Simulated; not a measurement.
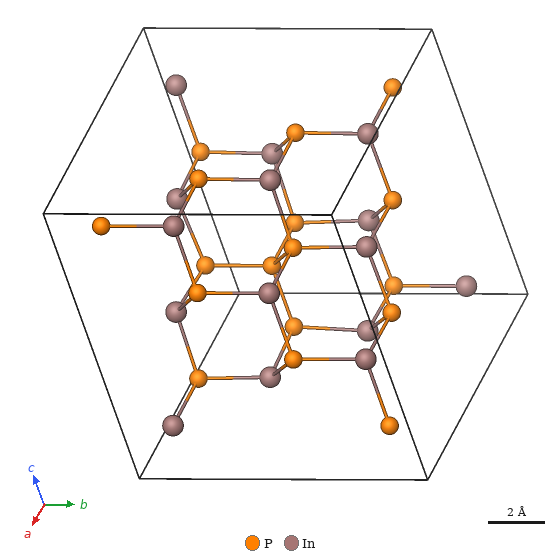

View from a general direction, drawn as a ball-and-stick model. The lines enclose the supercell; boundary atoms appear with their images. The host is InP, in a cell of 32 sites, and the cell carries a charge of +1.

### Where does the cell differ from the host, and how?

Phosphorus on an indium site (an antisite). It is bonded to four P in a tetrahedral arrangement at about 2.4 Å.

All computed values are from DFT PBE, scalar-relativistic, plane waves, PAW. Settings: wavefunction cutoff 420 eV, Brillouin-zone sampling on a 2×2×2 mesh, Gaussian smearing of 0.02 eV, collinear spins.

### Does the defect carry a magnetic moment?

Yes, a net moment of 0.5 μB per cell in this solution, though bands are partly filled on the k-mesh, so it needn't be a moment of the defect.

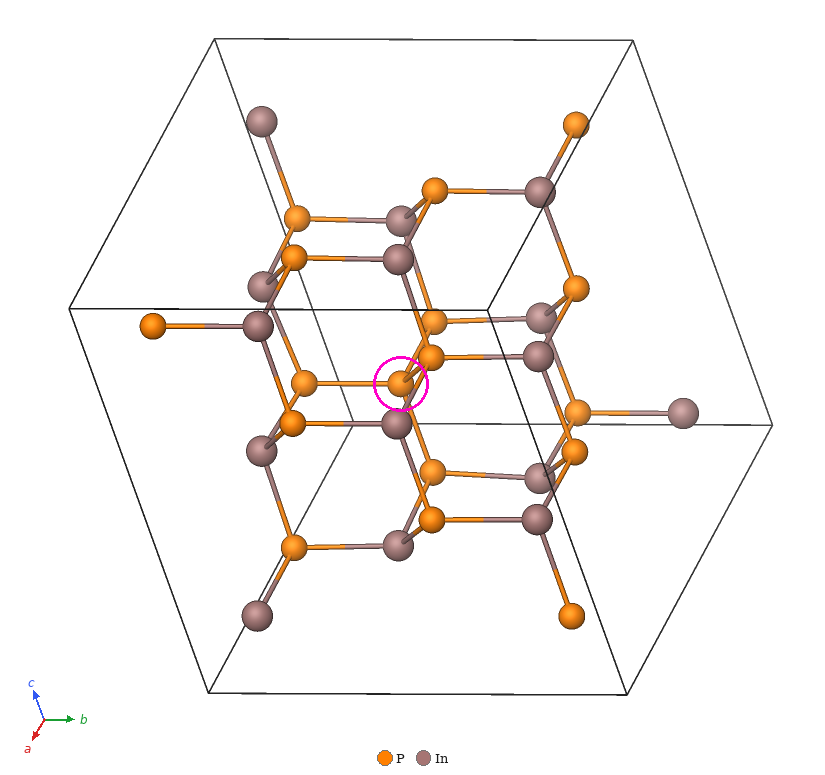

The same cell with a ring at the defect's site.

The atoms were relaxed in the host's cell with DFT PBE, scalar-relativistic, plane waves, PAW.

A run of the PBE relaxation behind this (32 atoms in its input) took 2.5 min (wall time) on 4 threads of Arm Neoverse V2, with a peak memory of 2.8 GiB. Command: `dft run input.yaml --threads 4 --pin off --max-ram 6144MiB --backend cpu --events-out ev --progress --plain --runs-dir out`. The machine was shared with other jobs. The program was a development build.
